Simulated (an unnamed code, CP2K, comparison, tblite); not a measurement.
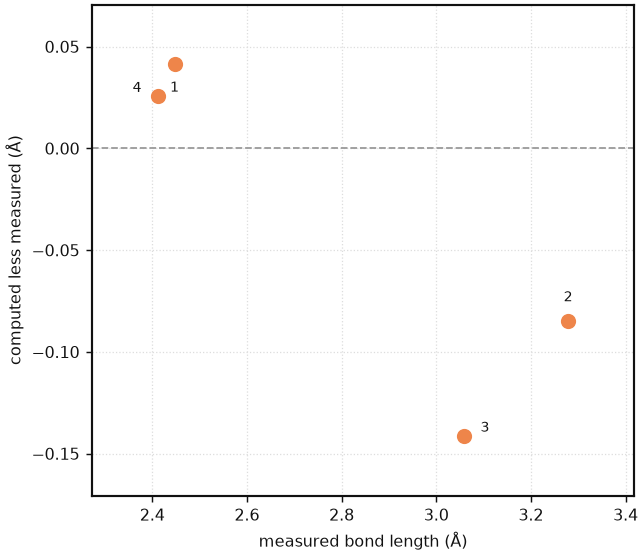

The picture above shows the comparison of calculated and measured values of the bond length for CsAuBr₃ (tetragonal distorted perovskite), space group I4/mmm (No. 139). The deviations are plotted against the measured values. Points: 1 = Au(a)-Br(h) no.2; 2 = Au(a)-Br(e) no.4; 3 = Au(b)-Br(h) no.3; 4 = Au(b)-Br(e) no.1.

Computed with the unnamed code: density functional and related methods for the ideal system with static nuclei, beside a published experiment.

measurement temperature 298 K; method PBEsol; wave cutoff 420 eV; k mesh 6x6x6.

The measurement: single-crystal X-ray diffraction; bulk crystal.

Q: How well does the calculation follow the measurement?

A: The mean deviation, computed less measured, is −0.040 Å and the mean absolute deviation 0.073 Å.

Q: Which value is missed most?

A: The largest miss is that of Au(b)-Br(h) no.3: 2.918 computed against 3.059 Å measured.

Notes kept with the whole set of runs made for this paper; some concern runs or levels that aren't shown here:
- Levels with a program named in square brackets are cheap methods (force fields, semi-empirical and tight-binding models, small bases), run as shipped; force fields were fitted by their makers to measured properties of such substances, so their agreement is no prediction.
- Cells, moduli and phonons were computed without spin-orbit coupling.
- The levels marked 'coarse k mesh' or 'cutoff lowered' are unconverged on purpose, to show what the saving costs.
- A check of the database entry that serves as start cell says: differs from other determinations; not checked by hand. It is no reference to that extent; relaxed levels don't depend on it.

The computed values:

```json
{"value": "Au(a)-Br(h) no.2", "computed bond length (Å)": "2.488", "measured": "2.447"}
{"value": "Au(a)-Br(e) no.4", "computed bond length (Å)": "3.194", "measured": "3.279"}
{"value": "Au(b)-Br(h) no.3", "computed bond length (Å)": "2.918", "measured": "3.059"}
{"value": "Au(b)-Br(e) no.1", "computed bond length (Å)": "2.437", "measured": "2.412"}
```

Timing, on Arm Neoverse V1 or Arm Neoverse V2: PBE single point in the unnamed code (7 runs), 1.6 to 4.2 s each on 2 to 4 threads; PBE cell relaxation in the unnamed code (2 runs), 23 to 72 s each on 4 threads; PBE+D3(BJ) cell relaxation in the unnamed code, 73 s on 4 threads; PBEsol cell relaxation in the unnamed code, 73 s on 4 threads. The hosts were shared with other jobs. The unnamed code was a development build.
